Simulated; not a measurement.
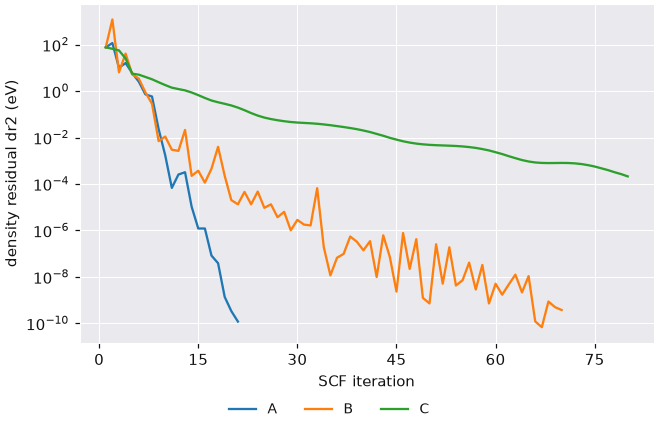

Several SCF runs on one cell, each with SCF settings of its own.
The run: Sr$_{2}$NiTeO$_{6}$ (C2/m, 10 atoms in the cell), by the program, DFT, PBE, PAW, plane waves, scalar-relativistic; cutoff 420 eV, 4×4×4 k-mesh, Fermi–Dirac smearing of 0.05 eV, collinear spins.
Iteration limit: 80.

A: MSR1 mixing, preconditioner resta (dropped by the program for a metal)
B: Anderson, beta 0.8, history 4, no preconditioner
C: Anderson, beta 0.02, history 2, no preconditioner

> Which runs converged, and in how many iterations?

Run A converged in 21 iterations. Run B converged in 70 iterations. Run C stopped unconverged after 80 (slow but unfinished convergence).

> Which setting needs the fewest iterations here?

Run A (MSR1 mixing, preconditioner resta (dropped by the program for a metal)), with 21 against 70 for the next.

The converged runs agree in energy within 1 meV per atom.

Run times: 3 timed runs behind this (inputs of 10 atoms; 1 unconverged or failed) lasted 27 to 81 s of wall time each, on 2 threads of Arm Neoverse V2. The hosts were shared, and the program was a development build.
